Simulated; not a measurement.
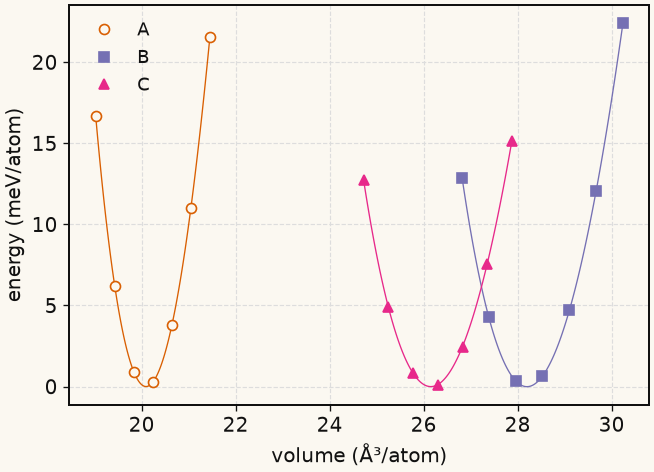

The figure shows the energy against volume, with one curve for each compound, for GaP, InAs and MgSe (all in space group P6_3mc (No. 186)). The labels are replaced by letters.

Calculation: all-electron LAPW DFT, no spin polarisation; energies at scaled volumes of the given cell, shape and fractions fixed, counted from the fit's minimum, third-order Birch-Murnaghan fit. Level: PBEsol.

- occupations: Fermi–Dirac
- smearing width: 0.05 eV
- potentials: all electron LAPW, scalar relativistic

Which letter stands for which compound?

A: GaP; B: InAs; C: MgSe.

Keep in mind: shape and atomic fractions are frozen while scaling, which makes layered, chain and framework solids too stiff.

Time and hardware: 3 timed runs behind this (PBEsol equation of state) needed 1.7 to 3.6 min of wall time each, on 2 threads of Arm Neoverse V1 or Arm Neoverse V2. Shared hosts; development build.
